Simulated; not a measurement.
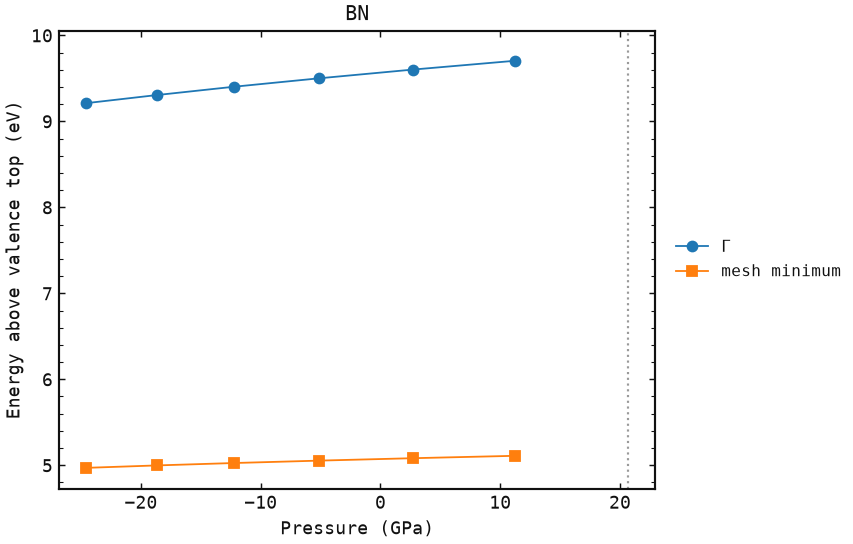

Lowest conduction level at Γ, counted from the valence-band top at Γ, and the lowest one over the whole k mesh (the mesh minimum, which lies off that point). One run is left out (dotted line).

System: zincblende BN, space group F-43m (No. 216), 2 atoms in the primitive cell. The cell is scaled uniformly. Level of theory: r2SCAN, all-electron LAPW, no spin polarisation, no spin-orbit coupling, 13×13×13 k mesh.

| pressure | Γ (eV) | mesh minimum (eV) | volume (Å³/atom) |
| --- | --- | --- | --- |
| −24.6 GPa | 9.21 | 4.97 | 6.32 |
| −18.7 GPa | 9.31 | 5.00 | 6.20 |
| −12.2 GPa | 9.40 | 5.03 | 6.08 |
| −5.1 GPa | 9.50 | 5.05 | 5.96 |
| 2.7 GPa | 9.60 | 5.08 | 5.84 |
| 11.3 GPa | 9.70 | 5.11 | 5.72 |

Estimate the values at 20.7 GPa.

Answer. Fits through the other points give 9.80 eV at Γ (a parabola) and 5.15 eV at the mesh minimum (a straight line). The run itself gives 9.81 and 5.14 eV, within 0.01 eV of the estimates.

LDA, GGA and most meta-GGA functionals understate gaps. The usual form of BN is layered hexagonal.

Wall times with 2 atoms in the input: r2SCAN band structure, 9.5 s on one thread of Arm Neoverse V2; r2SCAN single point (6 runs), 19 to 23 s each on one thread of Intel Xeon at 2.5 GHz (Skylake/Cascade Lake). Each time covers all that its run computed. The hosts were shared with other jobs. The program was a development build.
